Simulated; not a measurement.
## Geometry relaxation of Al15In16Sb32Mo (part 3 of 3)

The same run, continued: Al15In16Sb32Mo (defect cell, 64 atoms in the cell); DFT PBE, scalar-relativistic, plane waves, PAW, spin-polarised; cutoff 420 eV, 1×1×1 k-mesh, Gaussian smearing of 0.05 eV, collinear spins. The structure derives from a Materials Project entry.

Output, continued:
```
--- Relaxed structure (5 steps of the walk, 4 accepted, 0 SCFs on fresh bases) ---
  F+E_penalty+E_count = -310083.31610458 eV   max|allowed force component| = 2.257e-2 eV/Å
  atoms:
    - { symbol: Mo, position: [0.9976870501452542, 0.9937164181645685, 0.9992509586668772] }
    - { symbol: Al, position: [0.5011642070729183, 1.002380403039667, 0.9955458791406396] }
    - { symbol: Al, position: [0.7491585388579182, 1.0003762394823916, 0.7484198804518286] }
    - { symbol: Al, position: [0.6249856060118937, 0.4980531734883378, 0.8739973807406534] }
    - { symbol: Al, position: [0.25127939968355517, 0.9988321935726373, 0.7481115951763919] }
    - { symbol: Al, position: [0.12474540067470627, 0.4999557192391285, 0.8736401461426346] }
    - { symbol: Al, position: [0.5005253408999597, 1.000756585056028, 0.5013084253799003] }
    - { symbol: Al, position: [0.37509492563119895, 0.4996707461886141, 0.6237848684832874] }
    - { symbol: Al, position: [1.0004250135817259, 1.0000041540613274, 0.49950222194669874] }
    - { symbol: Al, position: [0.875754039053152, 0.49966453755382445, 0.6243373242507892] }
    - { symbol: Al, position: [0.25008835250538375, 1.0002681180216884, 0.251920560580907] }
    - { symbol: Al, position: [0.12534986453651203, 0.4980655290242141, 0.3734346957596473] }
    - { symbol: Al, position: [0.7509241388994952, 1.0002800946114037, 0.25239674414804475] }
    - { symbol: Al, position: [0.6254093513979931, 0.5000607724436845, 0.37411429549714625] }
    - { symbol: Al, position: [0.8755922683214121, 0.49975557776066065, 0.12391056171713619] }
    - { symbol: Al, position: [0.37607464759359316, 0.4991982031321431, 0.12308759403566161] }
    - { symbol: In, position: [0.8134778149955665, 0.2520588843606416, 0.9358782710631762] }
    - { symbol: In, position: [0.3134757408412028, 0.2508597154326535, 0.9353270386714867] }
    - { symbol: In, position: [0.5630870399482653, 0.253186928139003, 0.6876256664685316] }
    - { symbol: In, position: [0.4377653188378905, 0.7498953019833695, 0.8128172999313757] }
    - { symbol: In, position: [0.06288775289149212, 0.2525664958107149, 0.6865295298141919] }
    - { symbol: In, position: [0.9370057963163895, 0.7497010886175569, 0.8134564315531957] }
    - { symbol: In, position: [0.3126154388347177, 0.2527057111469504, 0.4385481513348335] }
    - { symbol: In, position: [0.18778236630495282, 0.749625499397889, 0.5625894764232202] }
    - { symbol: In, position: [0.8138080562235902, 0.25282967485297747, 0.4385699257333201] }
    - { symbol: In, position: [0.687590866316947, 0.7512152301014876, 0.5631269930446762] }
    - { symbol: In, position: [0.06319989780039635, 0.250103461651203, 0.18840462641465303] }
    - { symbol: In, position: [0.9377866824334187, 0.7505193066426287, 0.31385197083642913] }
    - { symbol: In, position: [0.56290343323364, 0.25269011610147185, 0.1886774634215949] }
    - { symbol: In, position: [0.4374617702665665, 0.7508078889446291, 0.3136051304138875] }
    - { symbol: In, position: [0.6890381084149422, 0.7501565500886193, 0.06374897010789428] }
    - { symbol: In, position: [0.18811516100444003, 0.7518209405529651, 0.06336884219227973] }
    - { symbol: Sb, position: [0.6691411952416029, 0.6785693163674714, 0.8922525947781065] }
    - { symbol: Sb, position: [0.17000119299100394, 0.6801011969890155, 0.8918608822187422] }
    - { symbol: Sb, position: [0.4199313363381775, 0.6792956374070225, 0.6412770181669079] }
    - { symbol: Sb, position: [0.29335828753065596, 0.1786695896566242, 0.7641950472359454] }
    - { symbol: Sb, position: [0.9196448719452103, 0.6797429828564757, 0.6412551620664267] }
    - { symbol: Sb, position: [0.7952342608835217, 0.18006675252196683, 0.7647629756470973] }
    - { symbol: Sb, position: [0.16929118212014727, 0.677882367736753, 0.39083617999985526] }
    - { symbol: Sb, position: [0.04470672471494386, 0.17974649491551195, 0.5154803796991214] }
    - { symbol: Sb, position: [0.6694880541681738, 0.6798594308936913, 0.39165917033859643] }
    - { symbol: Sb, position: [0.5447459410366822, 0.18002131659166123, 0.5159710094107306] }
    - { symbol: Sb, position: [0.9211213968104986, 0.6801343429443093, 0.14211803702971088] }
    - { symbol: Sb, position: [0.7942833691352698, 0.1804614788104928, 0.26646219435237356] }
    - { symbol: Sb, position: [0.4199372735905947, 0.680419223694215, 0.14166284603330453] }
    - { symbol: Sb, position: [0.2956497306758907, 0.17998719222514262, 0.2667312331014126] }
    - { symbol: Sb, position: [0.5457033885746376, 0.1818563843032943, 0.016556289939208498] }
    - { symbol: Sb, position: [0.042936531983864996, 0.1695345183886415, 0.015516471201528577] }
    - { symbol: Sb, position: [0.8623463110364447, 0.44521304671189943, 0.9532979744787343] }
    - { symbol: Sb, position: [0.35949686368824424, 0.4444620464068466, 0.952742286521072] }
    - { symbol: Sb, position: [0.6116556899698385, 0.4462161461485684, 0.7031639566003512] }
    - { symbol: Sb, position: [0.4861044257037886, 0.9436830134345369, 0.8265156914219377] }
    - { symbol: Sb, position: [0.11163259392678297, 0.44586826966990134, 0.7030584858813544] }
    - { symbol: Sb, position: [0.9860763416991474, 0.9459912566390593, 0.8295051551836706] }
    - { symbol: Sb, position: [0.36175843856987644, 0.44582498456370206, 0.45298808070527846] }
    - { symbol: Sb, position: [0.2351287693257335, 0.9434000528363513, 0.5773230376219525] }
    - { symbol: Sb, position: [0.8617711409300961, 0.4461812783334112, 0.45336232116910313] }
    - { symbol: Sb, position: [0.7369009494160343, 0.9450511753284242, 0.5779163448586123] }
    - { symbol: Sb, position: [0.1123355470952232, 0.44445156781324613, 0.20113474791974112] }
    - { symbol: Sb, position: [0.9862578336798825, 0.944257454804935, 0.329095462041636] }
    - { symbol: Sb, position: [0.611732167722971, 0.4462286510196077, 0.20300606470233] }
    - { symbol: Sb, position: [0.4861256395624791, 0.9447589083120687, 0.3297871671204017] }
    - { symbol: Sb, position: [0.7392616913652408, 0.9468047009583758, 0.07848166604906416] }
    - { symbol: Sb, position: [0.234315052036247, 0.9477053963516998, 0.0779888649627029] }
--- Löwdin populations: 64 sites ---
  site symbol       q [e]    m [muB]
     0     Mo     13.8566     1.7682
     1     Al      2.9952     0.0533
     2     Al      2.9414     0.0267
     3     Al      2.9289     0.0067
     4     Al      2.9389     0.0211
     5     Al      2.9298     0.0060
     6     Al      2.9353     0.0075
     7     Al      2.9255     0.0030
     8     Al      2.9281     0.0028
     9     Al      2.9253     0.0072
    10     Al      2.9481     0.0284
    11     Al      2.9258     0.0053
    12     Al      2.9471     0.0260
    13     Al      2.9264     0.0033
    14     Al      2.9290     0.0030
    15     Al      2.9275     0.0056
    16     In     13.0100     0.0394
    17     In     13.0060     0.0403
    18     In     12.9990     0.0009
    19     In     13.0072     0.0011
    20     In     13.0070     0.0007
    21     In     13.0157     0.0334
    22     In     13.0084     0.0016
    23     In     13.0081     0.0035
    24     In     13.0052     0.0020
    25     In     13.0128     0.0028
    26     In     13.0101     0.0301
    27     In     13.0107     0.0021
    28     In     13.0099     0.0029
    29     In     13.0115     0.0039
    30     In     13.0235     0.0352
    31     In     13.0297     0.0380
    32     Sb     14.9778     0.0031
    33     Sb     14.9761     0.0044
    34     Sb     14.9781     0.0006
    35     Sb     14.9758     0.0017
    36     Sb     14.9746     0.0042
    37     Sb     14.9732     0.0061
    38     Sb     14.9771    -0.0036
    39     Sb     14.9776    -0.0002
    40     Sb     14.9750    -0.0022
    41     Sb     14.9763     0.0057
    42     Sb     14.9713    -0.0001
    43     Sb     14.9753    -0.0019
    44     Sb     14.9690     0.0099
    45     Sb     14.9738     0.0136
    46     Sb     14.9632     0.0439
    47     Sb     14.9682    -0.0345
    48     Sb     14.9973    -0.0044
    49     Sb     14.9915    -0.0019
    50     Sb     15.0012     0.0020
    51     Sb     14.9948     0.0076
    52     Sb     15.0025    -0.0001
    53     Sb     15.0106    -0.0521
    54     Sb     15.0042     0.0008
    55     Sb     14.9861    -0.0057
    56     Sb     15.0004     0.0002
    57     Sb     14.9880    -0.0059
    58     Sb     14.9913    -0.0020
    59     Sb     14.9888    -0.0019
    60     Sb     15.0015     0.0004
    61     Sb     14.9747    -0.0065
    62     Sb     14.9420    -0.0622
    63     Sb     14.9424    -0.0612
  spilling = 0.002030 (of n_electrons = 747.000000)
settings of this run that can trade accuracy for cost: output.eigenvalues: false. Do not mix this run's numbers with those of runs without the same settings; the input reference describes each key
```

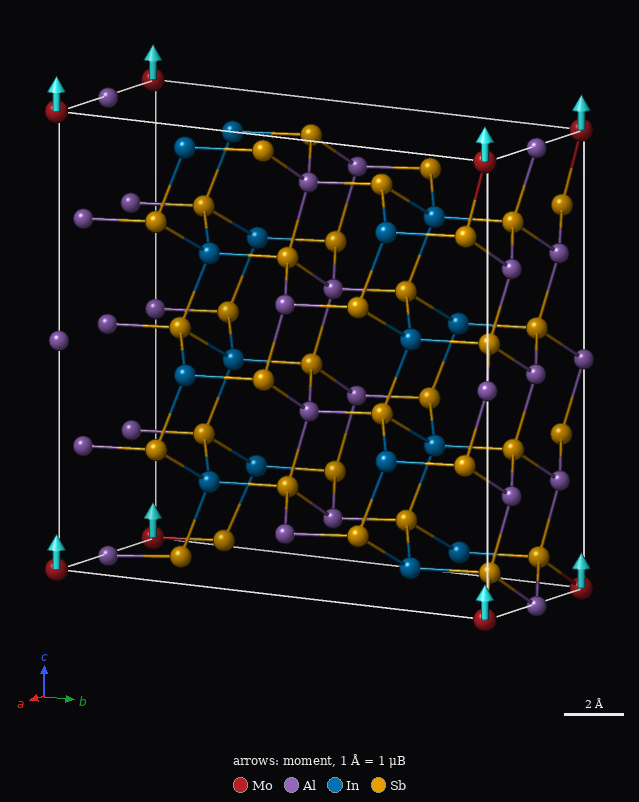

Magnetic moments of the sites as teal arrows (ball-and-stick view of the cell of the calculation, seen slightly off an axis); small moments hardly show. The run is collinear, so the axis drawn is arbitrary. Site moments: Mo1 (1.23 μB). They are counted near the atoms and needn't add up to the moment of the cell. Atoms are counted from 1 in the order of the input.

The run was set up as follows.

Input:
```yaml
crystal:
  lattice:
    - [4.552476, 7.885119, 0.0]
    - [0.0, -2.628373, -14.805844]
    - [-13.657429, 7.88512, -1.0e-06]
  atoms:
    - { symbol: Mo, position: [0.9979508136, 1.002790066, 0.9998901412], spin: 0.5 }
    - { symbol: Al, position: [0.499889, 0.999557, 0.999963] }
    - { symbol: Al, position: [0.749889, 0.999557, 0.749963] }
    - { symbol: Al, position: [0.624889, 0.499557, 0.874963] }
    - { symbol: Al, position: [0.24989, 0.999559, 0.749963] }
    - { symbol: Al, position: [0.12489, 0.499559, 0.874963] }
    - { symbol: Al, position: [0.499889, 0.999557, 0.499963] }
    - { symbol: Al, position: [0.374889, 0.499557, 0.624963] }
    - { symbol: Al, position: [0.999889, 0.999557, 0.499963] }
    - { symbol: Al, position: [0.874889, 0.499557, 0.624963] }
    - { symbol: Al, position: [0.24989, 0.999559, 0.249963] }
    - { symbol: Al, position: [0.124889, 0.499557, 0.374963] }
    - { symbol: Al, position: [0.749889, 0.999557, 0.249963] }
    - { symbol: Al, position: [0.624889, 0.499557, 0.374963] }
    - { symbol: Al, position: [0.874889, 0.499557, 0.124963] }
    - { symbol: Al, position: [0.374889, 0.499557, 0.124963] }
    - { symbol: In, position: [0.812623, 0.250491, 0.937541] }
    - { symbol: In, position: [0.312623, 0.250491, 0.937541] }
    - { symbol: In, position: [0.562623, 0.250491, 0.687541] }
    - { symbol: In, position: [0.437623, 0.750491, 0.812541] }
    - { symbol: In, position: [0.062623, 0.250491, 0.687541] }
    - { symbol: In, position: [0.937622, 0.750489, 0.812541] }
    - { symbol: In, position: [0.312622, 0.250489, 0.437541] }
    - { symbol: In, position: [0.187623, 0.750491, 0.562541] }
    - { symbol: In, position: [0.812623, 0.250491, 0.437541] }
    - { symbol: In, position: [0.687623, 0.750491, 0.562541] }
    - { symbol: In, position: [0.062622, 0.250489, 0.187541] }
    - { symbol: In, position: [0.937622, 0.750489, 0.312541] }
    - { symbol: In, position: [0.562623, 0.250491, 0.187541] }
    - { symbol: In, position: [0.437623, 0.750491, 0.312541] }
    - { symbol: In, position: [0.687623, 0.750491, 0.062541] }
    - { symbol: In, position: [0.187623, 0.750491, 0.062541] }
    - { symbol: Sb, position: [0.670212, 0.680848, 0.890071] }
    - { symbol: Sb, position: [0.170212, 0.680848, 0.890071] }
    - { symbol: Sb, position: [0.420212, 0.680848, 0.640071] }
    - { symbol: Sb, position: [0.295212, 0.180848, 0.765071] }
    - { symbol: Sb, position: [0.920212, 0.680848, 0.640071] }
    - { symbol: Sb, position: [0.795212, 0.180848, 0.765071] }
    - { symbol: Sb, position: [0.170212, 0.680848, 0.390071] }
    - { symbol: Sb, position: [0.045212, 0.180848, 0.515071] }
    - { symbol: Sb, position: [0.670212, 0.680848, 0.390071] }
    - { symbol: Sb, position: [0.545212, 0.180848, 0.515071] }
    - { symbol: Sb, position: [0.920212, 0.680848, 0.140071] }
    - { symbol: Sb, position: [0.795212, 0.180848, 0.265071] }
    - { symbol: Sb, position: [0.420212, 0.680848, 0.140071] }
    - { symbol: Sb, position: [0.295212, 0.180848, 0.265071] }
    - { symbol: Sb, position: [0.545212, 0.180848, 0.015071] }
    - { symbol: Sb, position: [0.0467069266, 0.1807463975, 0.0117466184], spin: 0.5 }
    - { symbol: Sb, position: [0.861026, 0.444104, 0.953675] }
    - { symbol: Sb, position: [0.361026, 0.444103, 0.953675] }
    - { symbol: Sb, position: [0.611026, 0.444103, 0.703675] }
    - { symbol: Sb, position: [0.486026, 0.944104, 0.828675] }
    - { symbol: Sb, position: [0.111026, 0.444103, 0.703675] }
    - { symbol: Sb, position: [0.9880721526, 0.9440906808, 0.8320641344], spin: 0.5 }
    - { symbol: Sb, position: [0.361026, 0.444103, 0.453675] }
    - { symbol: Sb, position: [0.236026, 0.944104, 0.578675] }
    - { symbol: Sb, position: [0.861026, 0.444103, 0.453675] }
    - { symbol: Sb, position: [0.736026, 0.944104, 0.578675] }
    - { symbol: Sb, position: [0.111026, 0.444103, 0.203675] }
    - { symbol: Sb, position: [0.986026, 0.944104, 0.328675] }
    - { symbol: Sb, position: [0.611026, 0.444103, 0.203675] }
    - { symbol: Sb, position: [0.486026, 0.944104, 0.328675] }
    - { symbol: Sb, position: [0.7384196621, 0.9420651703, 0.081104457], spin: 0.5 }
    - { symbol: Sb, position: [0.2423640281, 0.9472611197, 0.077107367], spin: 0.5 }
magnetization:
  spin_polarized: true
basis:
  ecutwfc: 420
  fft_grid_basis: typed
kpoints:
  mp_grid: { grid: [1, 1, 1] }
hamiltonian:
  xc: pbe
  pseudopotentials: { kind: paw }
scf:
  occupations: { method: gaussian, width: 0.05 }
output:
  forces: true
  stress: false
  eigenvalues: false
  bader: false
  write_density: false
  volumetric_format: npy
  populations: true
relax:
  adjacent_minimum: "off"
  max_steps: 30
  f_tol: 0.05
```

Launched with:
```bash
dft run input.yaml --threads 8 --pin off --max-ram 16384MiB --backend cpu --events-out ev --progress --plain --runs-dir out
```

Key numbers:

- outcome: converged
- electrons treated: 747
- free energy: −310083.3161 eV
- Fermi energy: 6.687 eV
- net moment of the cell: 2.10 μB
- integrated absolute moment: 2.59 μB
- final volume: 2125.93 Å³
- largest force (length of the vector) at the end: 0.024 eV/Å
- hardware: 8 threads of AMD EPYC (Zen 5), 32 GiB of memory available, shared host
- wall time: 52 s (CPU time 6.6 min)
- peak memory: 5.1 GiB

Remarks:

The k-point mesh is coarse for a cell of this size, so the results may not be converged.
